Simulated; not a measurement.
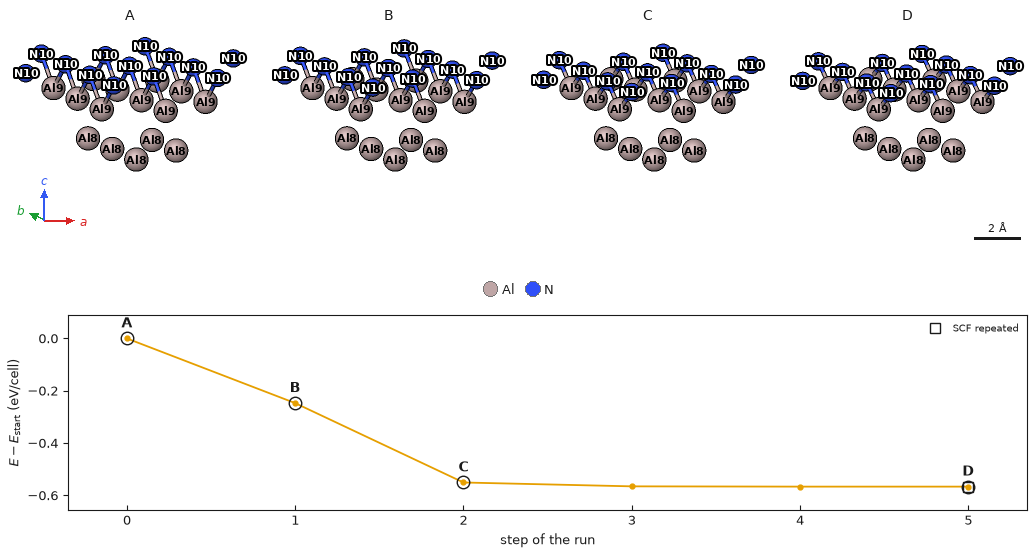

Frames of a constrained relaxation of a slab of composition Al$_{9}$N (cut from the P6_3/mmc phase), marked on the history of the run. Style: ball-and-stick. Shown: the atoms within 5.0 Å of the atom that moves most (axes of the 2 × 3 repeat of the cell, outlined in the plane, without the vacuum), slightly off an axis.

Case: N over the place (0/4, 2/4) of the surface cell, its height relaxed. The slab is the (0 0 1) face of Al with N on it. 9 atoms are held fixed.

Method: DFT PBEsol, scalar-relativistic, plane waves, PAW.

The input:
```yaml
crystal:
  lattice:
    - [2.8362844918, 0.0, 0.0]
    - [-1.4181422459, 2.4562944222, 0.0]
    - [0.0, 0.0, 37.6442989108]
  atoms:
    - { symbol: Al, position: [0.3333333333, 0.6666666667, 0.2257978033] }
    - { symbol: Al, position: [0.0, 0.0, 0.2877072406] }
    - { symbol: Al, position: [0.6666666667, 0.3333333333, 0.3496166779] }
    - { symbol: Al, position: [0.0, 0.0, 0.4115261153] }
    - { symbol: Al, position: [0.3333333333, 0.6666666667, 0.4729161237] }
    - { symbol: Al, position: [0.0, 0.0, 0.5342805556] }
    - { symbol: Al, position: [0.6666666667, 0.3333333333, 0.5966221375] }
    - { symbol: Al, position: [0.0, 0.0, 0.6583877038] }
    - { symbol: Al, position: [0.3333333333, 0.6666666667, 0.7209215701] }
    - { symbol: "N", position: [0.3333333333, 1.1666666667, 0.7554553517] }
basis:
  ecutwfc: 420
kpoints:
  mp_grid: { grid: [12, 12, 1] }
hamiltonian:
  xc: pbesol
scf:
  occupations: { method: gaussian, width: 0.1 }
output:
  forces: true
  eigenvalues: true
  write_density: true
  write_potential: true
  elf: true
  volumetric_format: npy
relax:
  adjacent_minimum: "off"
  f_tol: 0.02
  max_steps: 25
  constraints: [{ sites: [0, 1, 2, 3, 4, 5, 6, 7, 8] }, { site: 9, fix: xy }]
efield:
  axis: 3
  dipole_correction: true
  ramp_width: 0.04
```

Run as
```bash
dft run input.yaml --threads 1 --pin off --max-ram 2560MiB --backend cpu --events-out ev --progress --plain --runs-dir out
```

### Describe the path.

The atom that moves furthest is N10 (0.34 Å along the normal (−c)). Al stays in place. The cell doesn't change. Among the contacts that change: Al9–N10 1.924 → 1.710 Å. Among the angles between lasting bonds that change: Al9–N10–Al9 95.0° → 112.0°, N10–Al9–N10 95.0° → 112.0°. After 4 accepted moves (5 points after the start) the energy has fallen by 0.566 eV per cell of the calculation. Largest force component left free by the constraints: 2.8 eV/Å at the start, 0.02 eV/Å at the end. 1 step only repeated the SCF at the same geometry. From step 0 to 1: N10 moves most (0.10 Å), energy −0.247 eV per cell of the calculation. From step 1 to 2: N10 moves most (0.19 Å), energy −0.303 eV per cell of the calculation. From step 2 to 5: N10 moves most (0.05 Å), energy −15.8 meV per cell of the calculation.

Limits of the set-up: the periodic images lie only 2.8 Å apart, so the values are limited by the cell's size.

The PBEsol relaxation behind this (10 atoms in its input) needed 4.4 min of wall time on one thread of Intel Xeon at 2.7 GHz, with a peak memory of 0.6 GiB. The host was shared, and the program was a development build.
